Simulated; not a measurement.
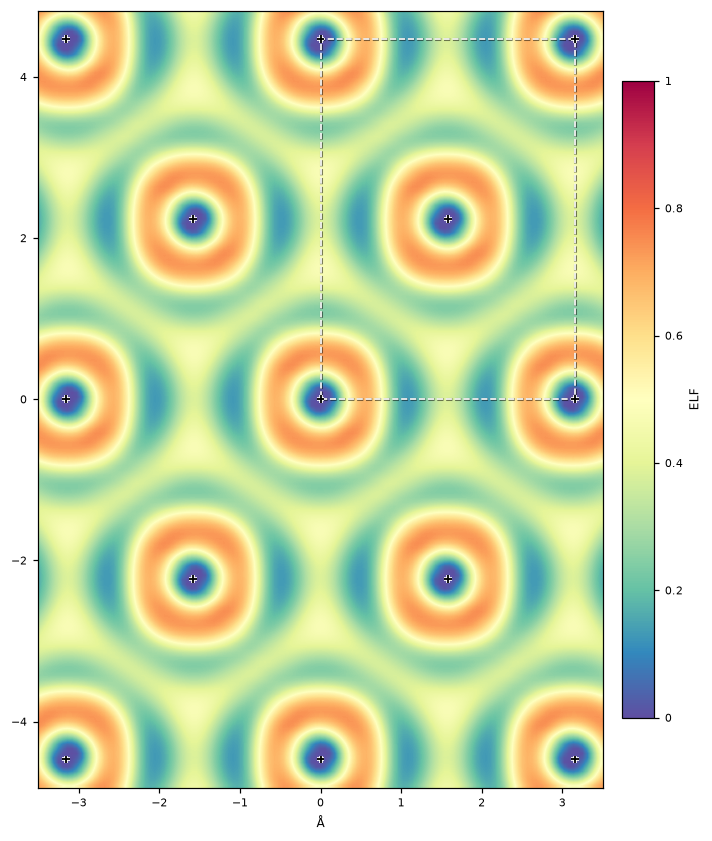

The electron localisation function on a plane through atoms (crosses mark nuclei in the plane).

The calculation used DFT PBE+D3(BJ), scalar-relativistic, plane waves, PAW.

Candidates:
A. Ta (slab), a = 5.69 Å, b = 5.69 Å, c = 20.65 Å, α = 90.00°, β = 90.00°, γ = 109.47°. 
B. W, a = 3.16 Å, b = 3.16 Å, c = 3.16 Å, α = 90.00°, β = 90.00°, γ = 90.00°. Space group Im-3m.
C. SiGe16H12 (slab), a = 8.06 Å, b = 8.06 Å, c = 27.49 Å, α = 90.00°, β = 90.00°, γ = 120.00°. Relaxed with some atoms or directions held in place (force components of up to 0.3 eV/Å remain).

**Which system is this?**

Candidate B: W on the (011̄) plane of the conventional cell, which holds W. W–W (2.74 Å): the ELF is about 0.35 at the midpoint.

Timing: 3 timed runs behind this needed 1.4 s to 10 min of wall time each, on 4 threads of various Arm Neoverse and Intel Xeon processors. The hosts were shared with other jobs. The program was a development build.
